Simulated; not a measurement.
Ti2Co: several calculations on one system

**1. Relaxation**

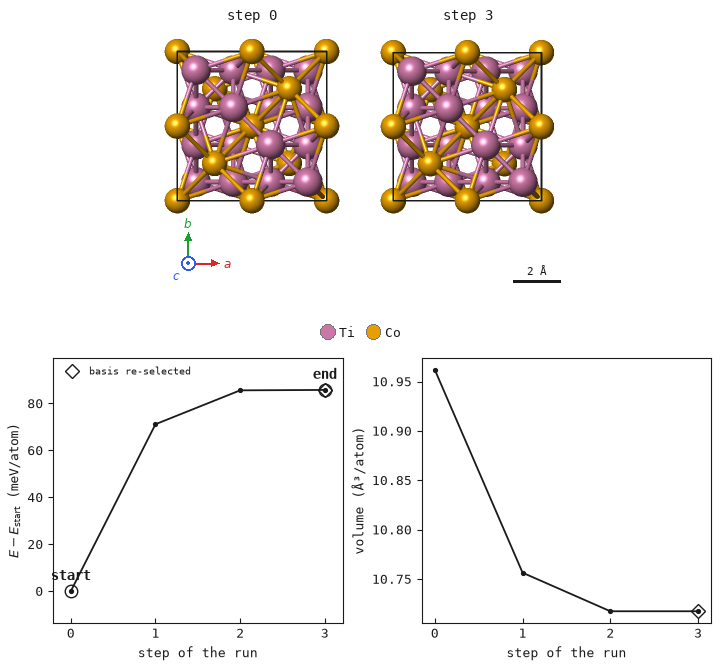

First and last geometry of a relaxation of solid Ti₂Co (set up in Fd-3m), with the history of the run. Style: ball-and-stick. Shown: the conventional cell (4 times the calculation's cell), along the c axis. Lengths and directions refer to the drawn axes.

Case: relaxed at 60 GPa.

The calculation used DFT PBEsol, scalar-relativistic, plane waves, PAW. Settings: plane-wave cutoff 420 eV; k-point mesh 10 × 10 × 10; occupations gaussian; smearing width 0.1 eV; target pressure 60 GPa; collinear spin; cell and atoms relaxed; force threshold 0.008 eV/Å; at most 50 steps.

### Did the run converge, and what did it change?

It converged. After 2 accepted moves (3 points after the start) the energy has risen by 85.8 meV per atom. With the target pressure of 60 GPa, the enthalpy E + pV changes by −5.8 meV per atom. All forces vanish by symmetry, so only the cell relaxes. Pressure: 52.50 GPa at the start and 60.02 GPa at the end. The SCF was repeated once at an unchanged geometry on a basis and grid sized afresh for the cell, which shifted the energy by 0.2 meV per atom at most. No atom moves by more than 0.005 Å relative to the cell. Cell: a = b = c 6.408 → 6.360 Å (−0.7 %). Volume −2.2 %. Near-neighbour distances that change, for instance: Co–Co 2.775 → 2.754 Å, Co–Ti 2.656 → 2.637 Å, Ti–Ti 2.265 → 2.248 Å. The space group stays Fd-3m (No. 227). The program noted that the starting moments weren't kept. Cost: 83 s on 1 thread of Intel(R) Xeon(R) Platinum 8488C (Sapphire Rapids), on a shared host, peak memory 0.62 GiB.

```
step  E − E(0), meV/atom  pressure, GPa  volume, Å³/atom                      note
   0                0.00          52.50           10.962                          
   1               71.14          58.78           10.756                          
   2               85.58          60.03           10.717                          
   3               85.75          60.02           10.717  same geometry, new basis
```

**2. Relaxation**

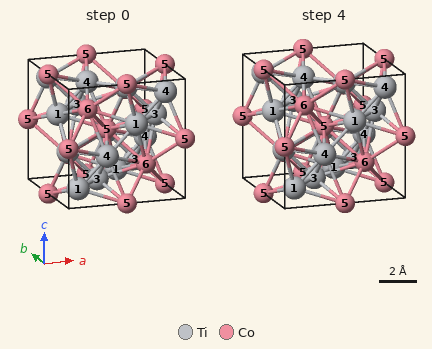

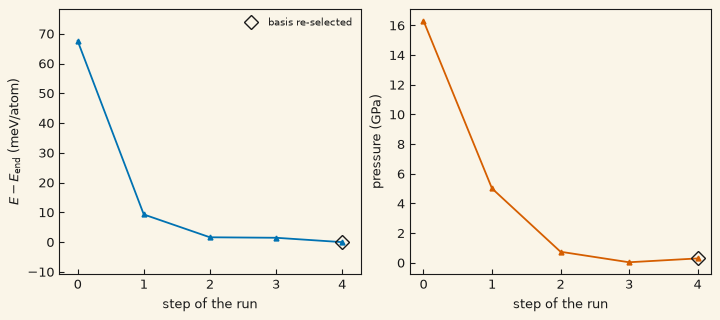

First and last geometry of a relaxation of solid Ti$_{2}$Co (set up in Fd-3m) (coarse preliminary run), with the history of the run. The picture is a ball-and-stick view of the conventional cell (4 times the calculation's cell), seen slightly off an axis. Lengths and directions refer to the drawn axes.

Method: DFT PBEsol, scalar-relativistic, plane waves, PAW.

Input
```yaml
crystal:
  lattice:
    - [0.0, 3.365, 3.365]
    - [3.365, 0.0, 3.365]
    - [3.365, 3.365, 0.0]
  atoms:
    - { symbol: Ti, position: [0.125, 0.125, 0.125] }
    - { symbol: Ti, position: [0.625, 0.125, 0.125] }
    - { symbol: Ti, position: [0.125, 0.125, 0.625] }
    - { symbol: Ti, position: [0.125, 0.625, 0.125] }
    - { symbol: Co, position: [0.5, 0.5, 0.5], spin: 0.65 }
    - { symbol: Co, position: [0.75, 0.75, 0.75], spin: 0.65 }
basis:
  ecutwfc: 420
kpoints:
  mp_grid: { grid: [6, 6, 6] }
hamiltonian:
  xc: pbesol
scf:
  occupations: { method: gaussian, width: 0.1 }
output:
  forces: true
  stress: true
  eigenvalues: true
  populations: true
magnetization:
  spin_polarized: true
relax:
  adjacent_minimum: "off"
  f_tol: 0.05
  max_steps: 80
  cell: { stress_tol: 0.5 }
```

Launched with:
```bash
dft run input.yaml --threads 1 --pin off --max-ram 2560MiB --backend cpu --events-out ev --progress --plain --runs-dir out
```

Did the run converge, and what did it change?

It converged. Over 3 accepted moves (4 points after the start) the energy falls by 67.6 meV per atom. All forces vanish by symmetry, so only the cell relaxes. The pressure goes from 16.31 to 0.30 GPa. The SCF was repeated once at an unchanged geometry on a basis and grid sized afresh for the cell, which shifted the energy by 1.5 meV per atom at most. No atom moves by more than 0.005 Å relative to the cell. The volume changes by +11.3 %, with a = b = c 6.730 → 6.975 Å (+3.6 %). Near-neighbour distances that change, for instance: Co5–Co6 2.914 → 3.020 Å, Ti1–Co5 2.790 → 2.892 Å, Ti1–Ti2 2.379 → 2.466 Å. The space group stays Fd-3m (No. 227).

**3. A change**

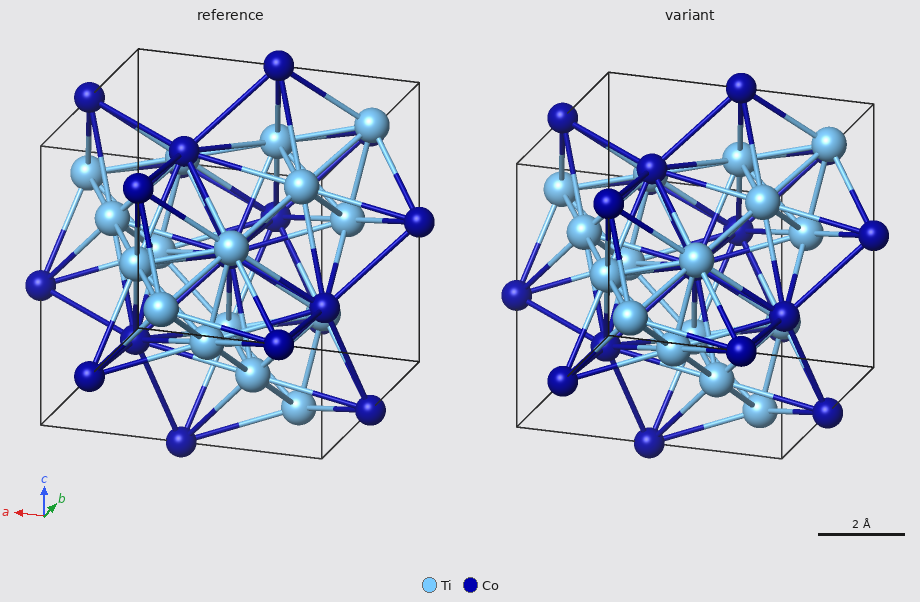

Left: a crystal of Ti$_{2}$Co (set up in Fd-3m). Right: the same structure after one change, at the same scale. The picture is a ball-and-stick view of the conventional cell (4 times the calculation's cell), seen from a free direction. Lengths and directions refer to the drawn axes.

Computed with DFT PBEsol, scalar-relativistic, plane waves, PAW. Settings: plane-wave cutoff 420 eV; k-point mesh 10 × 10 × 10; occupations gaussian; smearing width 0.1 eV; collinear spin.

The crystal is put under a hydrostatic pressure of 30 GPa. Cell and atoms are relaxed at that pressure.

And its effect?

Answer. The energy rises by 181 meV per atom. The pressure goes from 0.0 to 30.0 GPa. The absolute magnetisation per cell goes from 2.63 to 0.00 μB (net moment 1.86 and 0.00 μB). Cell: a = b = c 6.979 → 6.581 Å (−5.7 %). Volume −16.2 %. The atoms keep their places relative to the cell (all moves are under 0.005 Å). Near-neighbour distances before and after: Co–Co 3.022 → 2.850 Å, Co–Ti 2.893 → 2.728 Å, Ti–Ti 2.467 → 2.327 Å. The space group stays Fd-3m (No. 227).

**4. Series**

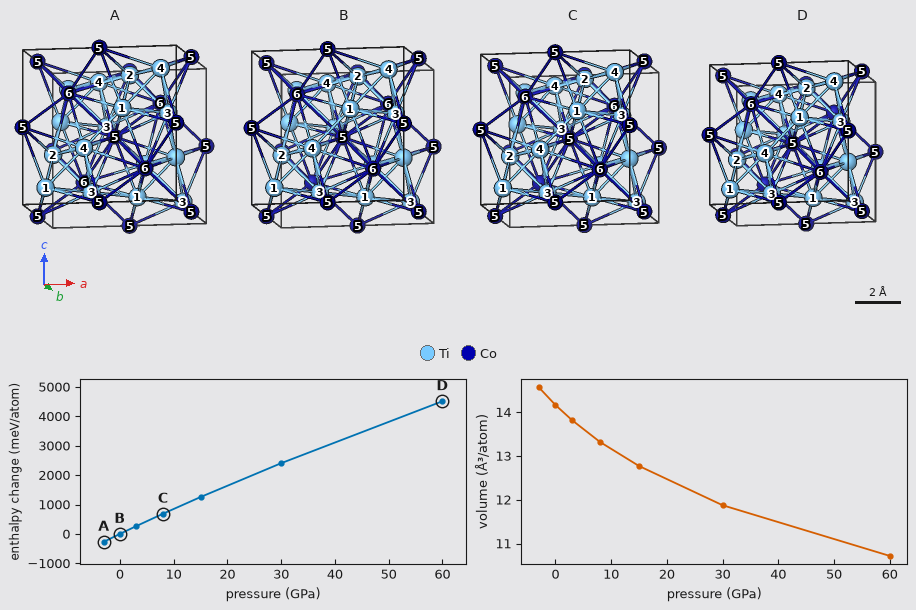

Members of a series of calculations on crystalline Ti$_{2}$Co (set up in Fd-3m), marked on the first curve. The picture is a ball-and-stick view of the conventional cell (4 times the calculation's cell), seen from a free direction. Lengths and directions refer to the drawn axes.

All numbers below come from DFT PBEsol, scalar-relativistic, plane waves, PAW. Settings: plane-wave cutoff 420 eV; k-point mesh 10 × 10 × 10; occupations gaussian; smearing width 0.1 eV; collinear spin.

Question: Describe the series.

Answer: The structure is relaxed at several pressures. A (pressure −3.0 GPa): enthalpy change −269 meV/atom, volume 14.57 Å³ per atom. B (pressure 0.0 GPa): enthalpy change 0.0 meV/atom, volume 14.16 Å³ per atom. C (pressure 8.0 GPa): enthalpy change 685 meV/atom, volume 13.32 Å³ per atom. D (pressure 60.0 GPa): enthalpy change 4512 meV/atom, volume 10.72 Å³ per atom. The rest compares A with D. The drawn cell changes as follows: a = b = c 7.045 → 6.360 Å (−9.7 %); the volume changes by −26.4 %. Some distances before and after: Co–Co 3.051 → 2.754 Å, Co–Ti 2.921 → 2.637 Å, Ti–Ti 2.491 → 2.248 Å.
